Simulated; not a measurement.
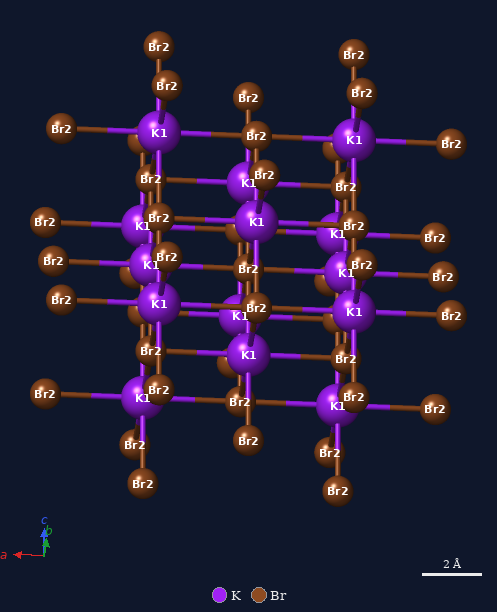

Reference structure: a symmetric starting cell of KBr (made from another compound by putting K in place of Rb). The picture is a ball-and-stick view of the conventional cell (4 times the calculation's cell), seen from a free direction. Lengths and directions refer to the drawn axes.

Level of theory: DFT PBE, scalar-relativistic, plane waves, PAW. (plane-wave cutoff 420 eV; k-point mesh 6 × 6 × 6; occupations gaussian; smearing width 0.02 eV; no spin polarisation)

Now this is done to it. All lengths are scaled by −0.6 % (volume −1.7 %), the atoms keeping their fractional coordinates. No relaxation follows. The starting cell wasn't computed here and needn't be at equilibrium, so the pressure needn't be due to the change alone.

Input file:
```yaml
crystal:
  lattice:
    - [0.0, 3.3057575992, 3.3057575992]
    - [3.3057575992, 0.0, 3.3057575992]
    - [3.3057575992, 3.3057575992, 0.0]
  atoms:
    - { symbol: K, position: [0.0, 0.0, 0.0] }
    - { symbol: Br, position: [0.5, 0.5, 0.5] }
basis:
  ecutwfc: 420
kpoints:
  mp_grid: { grid: [6, 6, 6] }
hamiltonian:
  xc: pbe
scf:
  occupations: { method: gaussian, width: 0.02 }
output:
  forces: true
  stress: true
  eigenvalues: true
```

Launched with:
```bash
dft run input.yaml --threads 1 --pin off --max-ram 1331MiB --backend cpu --events-out ev --progress --plain --runs-dir out
```

> Predict the response.

The pressure is 0.6 GPa (not all of it need come from the change, since the unchanged cell can be under pressure at this level too). All forces vanish by symmetry. Among the bonded contacts that change: Br–K 3.325 → 3.306 Å. The space group stays Fm-3m (No. 225).

Time and hardware: the PBE single point behind this (2 atoms in its input) took 2.8 s of wall time on one thread (processor not recorded). The program was a development build.
